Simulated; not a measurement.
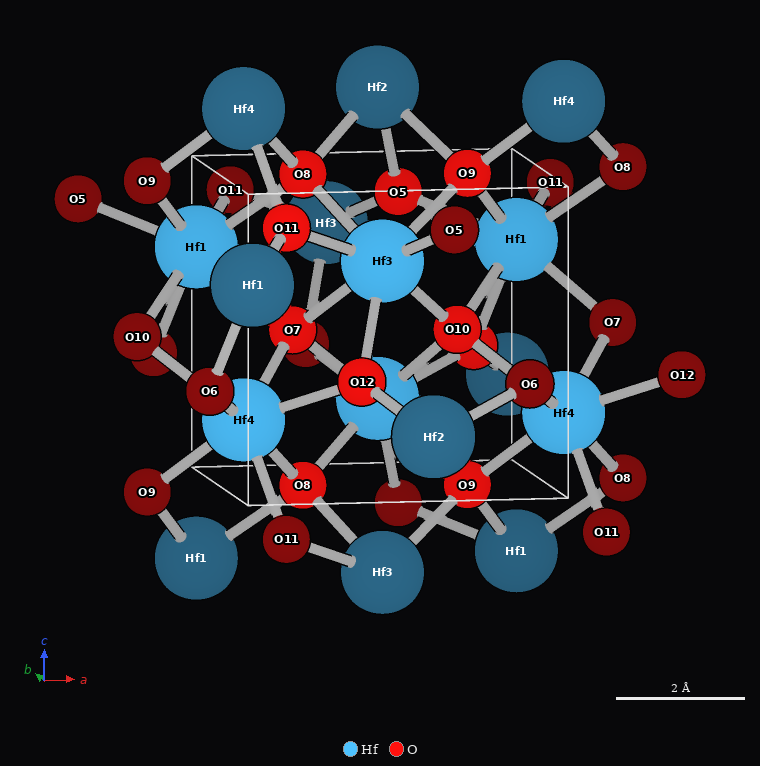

**Figure 1.** The structure as given in the input (ball-and-stick view of the cell of the calculation, seen slightly off an axis; neighbours outside the cell are drawn fainter; atoms are numbered from 1 in the order of the input).

**HfO2: a changed input and its effect**

System: HfO2 (Pca2₁, 12 atoms in the cell).
Method of the first run: Kohn-Sham DFT of a periodic cell, r2SCAN with D4, built-in PAW, no spin polarisation.

The structure derives from a Materials Project entry. Text and figures count atoms from 1; the logs count them from 0 in places.

Input, the first run:
```yaml
crystal:
  lattice:
    - [5.1129138024, 0.0, 0.0]
    - [0.0, 4.9025969881, 0.0]
    - [0.0, 0.0, 4.9299483645]
  atoms:
    - { symbol: Hf, position: [0.966994, 0.73252082, 0.74144035] }
    - { symbol: Hf, position: [0.533006, 0.73252082, 0.24144035] }
    - { symbol: Hf, position: [0.466994, 0.26747918, 0.74144035] }
    - { symbol: Hf, position: [0.033006, 0.26747918, 0.24144035] }
    - { symbol: O, position: [0.63212745, 0.9286454, 0.87926726] }
    - { symbol: O, position: [0.86787255, 0.9286454, 0.37926726] }
    - { symbol: O, position: [0.23394852, 0.53988305, 0.49229239] }
    - { symbol: O, position: [0.26605148, 0.53988305, 0.99229239] }
    - { symbol: O, position: [0.76605148, 0.46011695, 0.99229239] }
    - { symbol: O, position: [0.73394852, 0.46011695, 0.49229239] }
    - { symbol: O, position: [0.13212745, 0.0713546, 0.87926726] }
    - { symbol: O, position: [0.36787255, 0.0713546, 0.37926726] }
hamiltonian:
  xc: r2scan
  pseudopotentials: { kind: paw }
  dispersion: d4
kpoints:
  mp_grid: { grid: [5, 6, 5] }
scf:
  occupations: { method: fermi_dirac, width: 0.05 }
output:
  forces: true
  stress: true
  eigenvalues: true
```

Command:
```bash
dft run input.yaml --threads 2 --pin off --max-ram 5120MiB --backend cpu --events-out ev --progress --plain --runs-dir out
```

Hardware: 2 threads of INTEL XEON PLATINUM @ 2.10GHz (Emerald Rapids), 24 GiB of memory available, shared host.

Output, shortened to warnings, some set-up lines, iterations and results (the first run):
```
Basis set: ecut = 500 eV, 3131 PW (Γ), exchange–correlation on 160×144×144 points (64 copies of the dense FFT grid, shifted against one another)
Symmetry: 4 space group operations
k-points: 36 of 150 (time reversal used)
Initial density: superposition of atomic densities (neutral atoms: chi_scale 0, normalization atom), corrected by the library's trained network
[...]
SCF iter   1: F=—  HF=-67505.533693 eV  |F-HF|=—  |Δ(HF+E_count)|=         —  Δρ=1.15e-2  dr2=1.26e-1  dr2_τ=9.39e-1  ethr=1.77e-3  ⟨swp⟩=6.0  Hψ=10541  notcnv=0  defer=86
SCF iter   2: F=—  HF=-67505.792737 eV  |F-HF|=—  |Δ(HF+E_count)|=   2.59e-1  Δρ=6.30e-3  dr2=3.82e-2  dr2_τ=5.18e-3  ethr=8.30e-5  ⟨swp⟩=2.0  Hψ=6788  notcnv=0  defer=341
SCF iter   3: F=—  HF=-67505.787953 eV  |F-HF|=—  |Δ(HF+E_count)|=   4.78e-3  Δρ=3.86e-3  dr2=7.82e-3  dr2_τ=1.86e-3  ethr=2.51e-5  ⟨swp⟩=2.0  Hψ=5013  notcnv=0  defer=197
SCF iter   4: F=—  HF=-67505.787795 eV  |F-HF|=—  |Δ(HF+E_count)|=   1.58e-4  Δρ=1.11e-3  dr2=7.68e-4  dr2_τ=1.55e-4  ethr=5.15e-6  ⟨swp⟩=2.0  Hψ=3979  notcnv=0  defer=197
SCF iter   5: F=—  HF=-67505.787886 eV  |F-HF|=—  |Δ(HF+E_count)|=   9.06e-5  Δρ=2.11e-4  dr2=3.30e-5  dr2_τ=6.78e-6  ethr=5.06e-7  ⟨swp⟩=2.1  Hψ=5030  notcnv=0  defer=197
SCF iter   6: F=—  HF=-67505.787890 eV  |F-HF|=—  |Δ(HF+E_count)|=   4.42e-6  Δρ=8.43e-5  dr2=6.12e-6  dr2_τ=1.19e-6  ethr=2.17e-8  ⟨swp⟩=2.0  Hψ=5260  notcnv=0  defer=197
SCF iter   7: F=—  HF=-67505.787892 eV  |F-HF|=—  |Δ(HF+E_count)|=   2.12e-6  Δρ=2.15e-5  dr2=4.52e-7  dr2_τ=5.13e-8  ethr=4.03e-9  ⟨swp⟩=2.0  Hψ=5206  notcnv=0  defer=197
SCF iter   8: F=-67505.787892 eV  HF=-67505.787892 eV  |F-HF|=2.76e-8  |Δ(HF+E_count)|=   9.38e-8  Δρ=6.17e-6  dr2=4.76e-8  dr2_τ=4.99e-9  ethr=6.58e-11  ⟨swp⟩=9.9  Hψ=13820  …
SCF 1 converged in 8 iterations: F = -67505.787892 eV  dr2 = 4.76e-8
SCF converged after 8 iterations
Free energy (F): -67505.787892 eV
Harris-Foulkes:  -67505.787892 eV  (|F-HF|=2.76e-8)
Internal energy: -67505.787892 eV  (E = F + TS)
E sigma→0 (E₀):  -67505.787892 eV
Fermi energy:    18.652050 eV
--- Per-component energies (eV) ---
  E_band       = 273.437140
  E_kinetic    = 3131.703615
  E_local      = -22658.095721  (includes V_loc(G=0)·N_el)
  E_nonlocal   = -4603.569415
  E_hartree    = 10472.058600
  E_xc         = -1732.720206
  E_vxc        = -2033.092692  (∫ρ·V_xc dr)
  E_paw        = -29095.711562  (= ΣΔE_a)
  E_vpaw       = 5381.703736  (= ΣTr[D̂ρ^β])
  E_aug_tail   = 0.008439  (compensation charges beyond the density's cutoff)
  E_vtau       = 110.647741  (kinetic-family band-sum trace: ∫τ·v_τ [+ j·A + Jᵃ·Aᵃ] dr)
  E_ewald      = -23019.512052
  E_disp       = -0.980150  (pairwise vdW)
  E_core_change = 1.030560  (= ΣΔE_core)
  E_smearing   = -0.000000  (= −TS)
  E_closure    = -0.000000  (closes the sum)
  Σ components = -67505.787892   (vs F -67505.787892, Δ=0.00e0)
--- Forces (eV/Å), atoms counted from 1 ---
  atom   1  Hf     0.19094135    -0.20790515     0.17504428
  atom   2  Hf    -0.19094135    -0.20790515     0.17504428
  atom   3  Hf     0.19094135     0.20790515     0.17504428
  atom   4  Hf    -0.19094135     0.20790515     0.17504428
  atom   5  O     -0.06753703    -0.12647653    -0.05440292
  atom   6  O      0.06753703    -0.12647653    -0.05440292
  atom   7  O      0.15172316     0.23840774    -0.12070419
  atom   8  O     -0.15172316     0.23840774    -0.12070419
  atom   9  O     -0.15172316    -0.23840774    -0.12070419
  atom  10  O      0.15172316    -0.23840774    -0.12070419
  atom  11  O     -0.06753703     0.12647653    -0.05440292
  atom  12  O      0.06753703     0.12647653    -0.05440292
  max |Σ_I F_I| component: 2.51e-4 eV/Å
--- Stress (GPa, compression-positive) ---
       22.143124      -0.000000      -0.000000
       -0.000000      23.033840       0.000000
       -0.000000       0.000000      21.350517
  P = ⅓ Tr σ = 22.1758 GPa (221.758 kbar)
```

The input of the second run differs as follows (lines with − go, lines with + come):
```diff
-    - [5.1129138024, 0.0, 0.0]
-    - [0.0, 4.9025969881, 0.0]
-    - [0.0, 0.0, 4.9299483645]
+    - [5.21946336, 0.0, 0.0]
+    - [0.0, 5.00476369, 0.0]
+    - [0.0, 0.0, 5.03268505]
```

How does the second run compare with the first run?

With the same functional and potentials, the second run lies 49.0 meV per atom lower. The gap on the mesh goes from 5.23 to 5.00 eV. The pressure goes from 22.18 to 2.69 GPa. The largest force goes from 0.332 to 0.064 eV/Å. The volume per atom goes from 10.30 to 10.96 Å³. The cell is scaled evenly with the atoms at fixed fractional positions, so −ΔP/Δ ln V estimates the bulk modulus midway between the two volumes: about 310 GPa. The number of SCF iterations is the same. The plane waves at Γ go from 3131 to 3319.

Output, shortened to warnings, some set-up lines, iterations and results (the second run):
```
Basis set: ecut = 500 eV, 3319 PW (Γ), exchange–correlation on 160×160×160 points (64 copies of the dense FFT grid, shifted against one another)
Symmetry: 4 space group operations
k-points: 36 of 150 (time reversal used)
Initial density: superposition of atomic densities (neutral atoms: chi_scale 0, normalization atom), corrected by the library's trained network
[...]
SCF iter   1: F=—  HF=-67506.167436 eV  |F-HF|=—  |Δ(HF+E_count)|=         —  Δρ=1.13e-2  dr2=1.41e-1  dr2_τ=8.56e-1  ethr=1.77e-3  ⟨swp⟩=6.0  Hψ=10495  notcnv=0  defer=39
SCF iter   2: F=—  HF=-67506.378920 eV  |F-HF|=—  |Δ(HF+E_count)|=   2.11e-1  Δρ=5.91e-3  dr2=3.55e-2  dr2_τ=5.52e-3  ethr=9.25e-5  ⟨swp⟩=2.0  Hψ=6792  notcnv=0  defer=337
SCF iter   3: F=—  HF=-67506.375432 eV  |F-HF|=—  |Δ(HF+E_count)|=   3.49e-3  Δρ=3.63e-3  dr2=7.62e-3  dr2_τ=1.72e-3  ethr=2.34e-5  ⟨swp⟩=2.0  Hψ=4818  notcnv=0  defer=193
SCF iter   4: F=—  HF=-67506.375421 eV  |F-HF|=—  |Δ(HF+E_count)|=   1.03e-5  Δρ=9.59e-4  dr2=8.59e-4  dr2_τ=1.53e-4  ethr=5.01e-6  ⟨swp⟩=2.0  Hψ=3983  notcnv=0  defer=193
SCF iter   5: F=—  HF=-67506.375475 eV  |F-HF|=—  |Δ(HF+E_count)|=   5.33e-5  Δρ=2.15e-4  dr2=3.18e-5  dr2_τ=7.12e-6  ethr=5.65e-7  ⟨swp⟩=2.0  Hψ=5567  notcnv=0  defer=193
SCF iter   6: F=—  HF=-67506.375477 eV  |F-HF|=—  |Δ(HF+E_count)|=   2.02e-6  Δρ=8.36e-5  dr2=7.77e-6  dr2_τ=1.38e-6  ethr=2.09e-8  ⟨swp⟩=2.0  Hψ=5135  notcnv=0  defer=193
SCF iter   7: F=—  HF=-67506.375478 eV  |F-HF|=—  |Δ(HF+E_count)|=   1.01e-6  Δρ=1.73e-5  dr2=2.84e-7  dr2_τ=4.08e-8  ethr=5.11e-9  ⟨swp⟩=2.0  Hψ=5138  notcnv=0  defer=193
SCF iter   8: F=-67506.375478 eV  HF=-67506.375478 eV  |F-HF|=3.93e-10  |Δ(HF+E_count)|=   1.36e-7  Δρ=4.26e-6  dr2=2.38e-8  dr2_τ=2.31e-9  ethr=6.58e-11  ⟨swp⟩=9.2  Hψ=13430 …
SCF 1 converged in 8 iterations: F = -67506.375478 eV  dr2 = 2.38e-8
SCF converged after 8 iterations
Free energy (F): -67506.375478 eV
Harris-Foulkes:  -67506.375478 eV  (|F-HF|=3.93e-10)
Internal energy: -67506.375478 eV  (E = F + TS)
E sigma→0 (E₀):  -67506.375478 eV
Fermi energy:    17.324259 eV
--- Per-component energies (eV) ---
  E_band       = 64.162358
  E_kinetic    = 3105.790827
  E_local      = -23365.315644  (includes V_loc(G=0)·N_el)
  E_nonlocal   = -4608.045504
  E_hartree    = 10725.135977
  E_xc         = -1725.775144
  E_vxc        = -2023.649017  (∫ρ·V_xc dr)
  E_paw        = -29088.699632  (= ΣΔE_a)
  E_vpaw       = 5394.421915  (= ΣTr[D̂ρ^β])
  E_aug_tail   = 0.008559  (compensation charges beyond the density's cutoff)
  E_vtau       = 110.666885  (kinetic-family band-sum trace: ∫τ·v_τ [+ j·A + Jᵃ·Aᵃ] dr)
  E_ewald      = -22549.594236
  E_disp       = -0.911241  (pairwise vdW)
  E_core_change = 1.030560  (= ΣΔE_core)
  E_smearing   = -0.000000  (= −TS)
  E_closure    = -0.000000  (closes the sum)
  Σ components = -67506.375478   (vs F -67506.375478, Δ=0.00e0)
--- Forces (eV/Å), atoms counted from 1 ---
  atom   1  Hf     0.04286001    -0.00747964     0.04663627
  atom   2  Hf    -0.04286001    -0.00747964     0.04663627
  atom   3  Hf     0.04286001     0.00747964     0.04663627
  atom   4  Hf    -0.04286001     0.00747964     0.04663627
  atom   5  O     -0.01928002    -0.00724459    -0.00662660
  atom   6  O      0.01928002    -0.00724459    -0.00662660
  atom   7  O      0.00815789     0.02897600    -0.04005619
  atom   8  O     -0.00815789     0.02897600    -0.04005619
  atom   9  O     -0.00815789    -0.02897600    -0.04005619
  atom  10  O      0.00815789    -0.02897600    -0.04005619
  atom  11  O     -0.01928002     0.00724459    -0.00662660
  atom  12  O      0.01928002     0.00724459    -0.00662660
  max |Σ_I F_I| component: 1.86e-4 eV/Å
--- Stress (GPa, compression-positive) ---
        2.699618       0.000000       0.000000
        0.000000       2.743935       0.000000
        0.000000       0.000000       2.636548
  P = ⅓ Tr σ = 2.6934 GPa (26.934 kbar)
```

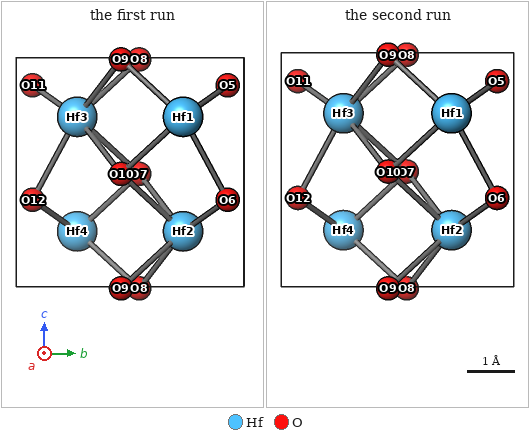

**Figure 2.** The two input geometries at one scale (ball-and-stick view of the cell of the calculation, along the a axis). No atom moves by more than 0.005 Å relative to the cell. The drawn cell changes as follows: a 5.113 → 5.219 Å (+2.1 %), b 4.903 → 5.005 Å (+2.1 %), c 4.930 → 5.033 Å (+2.1 %); the volume changes by +6.4 %. Among the contacts that change: Hf1–O8 2.182 → 2.227 Å, Hf1–O10 2.171 → 2.216 Å, Hf1–O6 2.090 → 2.134 Å, Hf1–O5 2.078 → 2.121 Å.

The two runs side by side:

| quantity | the first run | the second run |
| --- | --- | --- |
| outcome | converged | converged |
| free energy per atom (eV) | −5625.4823 | −5625.5313 |
| gap on the mesh (eV) | 5.23 | 5.00 |
| pressure (GPa) | 22.18 | 2.69 |
| volume per atom (Å³) | 10.30 | 10.96 |
| largest force (eV/Å) | 0.332 | 0.064 |
| SCF iterations | 8 | 8 |
| irreducible k-points | 36 | 36 |
| plane waves at Γ | 3131 | 3319 |
| wall time (shared host) | 22 s | 23 s |

For both runs: Spin–orbit coupling is left out, which matters for Hf. For the first run: The cell is under a pressure of 22 GPa at this level, so it is not at its volume of zero pressure.
